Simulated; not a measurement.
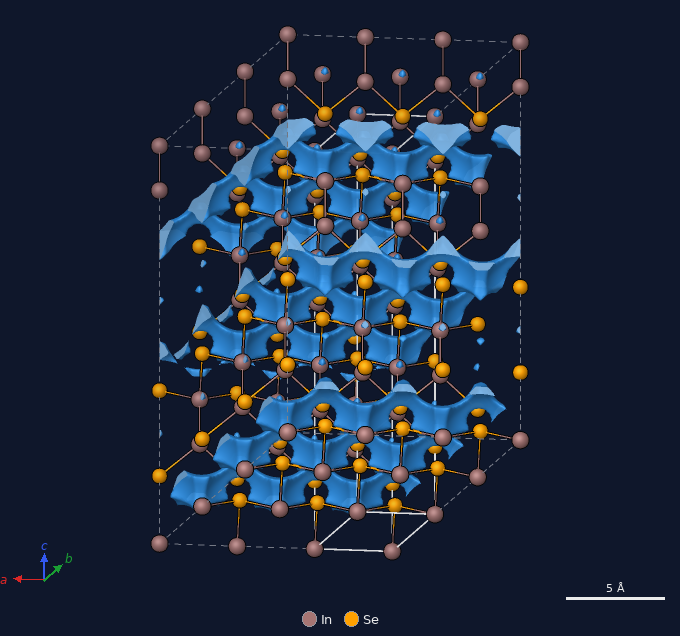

The blue surface encloses the points that the centre of a probe sphere of radius 0.10 Å can occupy in InSe in space group R3m, computed on a grid of about 0.11 Å (3×3×1 cells shown, view from a free direction; pale faces close the region where the box cuts it).

Atoms are hard spheres with van der Waals radii (Alvarez): In 2.43 Å, Se 1.82 Å.

Origin of the cell: a calculation's input that goes back to an entry of the Crystallography Open Database (an earlier step may have relaxed or displaced it).

```xyz
12
Lattice="4.0000 0.0000 0.0000 -2.0000 3.4641 0.0000 0.0000 0.0000 24.9500" Properties=species:S:1:pos:R:3 pbc="T T T"
In    0.0000    0.0000    0.0000
In    2.0000    1.1547    5.5173
Se    0.0000    2.3094    1.2766
Se    0.0000    0.0000    4.2415
In    2.0000    1.1547    8.3167
In    0.0000    2.3094   13.8339
Se    0.0000    0.0000    9.5933
Se    2.0000    1.1547   12.5582
In    0.0000    2.3094   16.6333
In    0.0000    0.0000   22.1506
Se    2.0000    1.1547   17.9099
Se    0.0000    2.3094   20.8748
```

**Is the space open to the probe made of pockets or channels?**

Where they connect, they form a two-dimensional network in layers parallel to (001).

**What share of the cell can the probe's centre reach?**

About 5.4 % of the volume (19 Å³ of 345.7 Å³).

**Give the largest included and the largest free sphere.**

The largest sphere that fits anywhere has a diameter of 1.46 Å; the largest that can travel through the crystal, about 0.6 Å.

**How does the connectivity change as the probe shrinks?**

Below a radius of about 0.30 Å the space forms a two-dimensional network in layers parallel to (001). These are grid estimates, good to about 0.05 Å.

Time and hardware: the PBEsol single point behind this (4 atoms in its input) took 91 s (wall time) on one thread (processor not recorded). The program was a development build.
